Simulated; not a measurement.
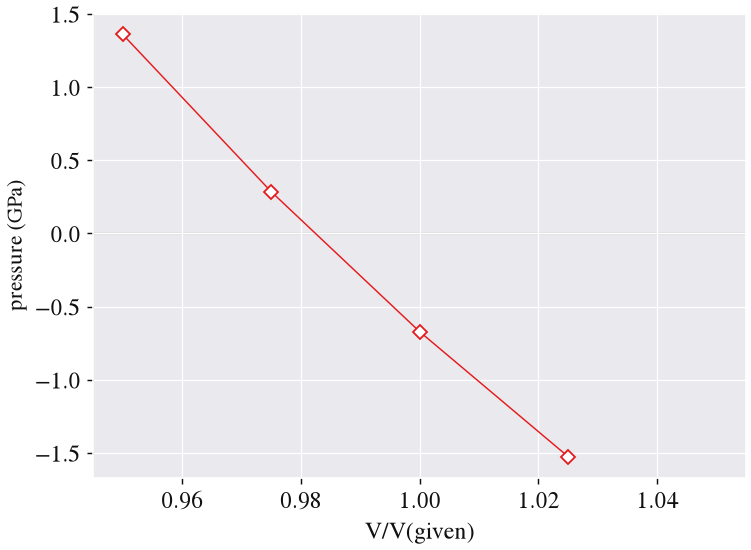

The plot gives the computed pressure against V/V(given) for CeMg, space group Pm-3m (No. 221).

Cell as given: a = 3.839 Å, b = 3.839 Å, c = 3.839 Å, α = 90.00°, β = 90.00°, γ = 90.00°; 2 atoms.

Calculation: periodic Kohn-Sham DFT of a crystal at fixed atoms, scaled to the stated factor times the given cell; pressure positive in compression. Level: r2SCAN.

method all-electron LAPW; relativity scalar; k mesh 10×10×10; occupations Fermi–Dirac; smearing width 0.03 eV; basis error target 0.25 (meV/atom); nucleus Gaussian.

V(given) is 28.28 Å³/atom.

The point at V/V(given) 1.050 is left out of the plot. What does the calculation give there?

```json
{"V/V(given)": "1.050", "pressure (GPa)": "-2.286"}
```

Note: no spin-orbit coupling on heavy atoms; open f shell, the state may not be the lowest.

Run times: 5 timed runs behind this (inputs of 2 atoms) took 23 to 28 s of wall time each (median 24 s), on one thread (processor not recorded). The program was a development build.
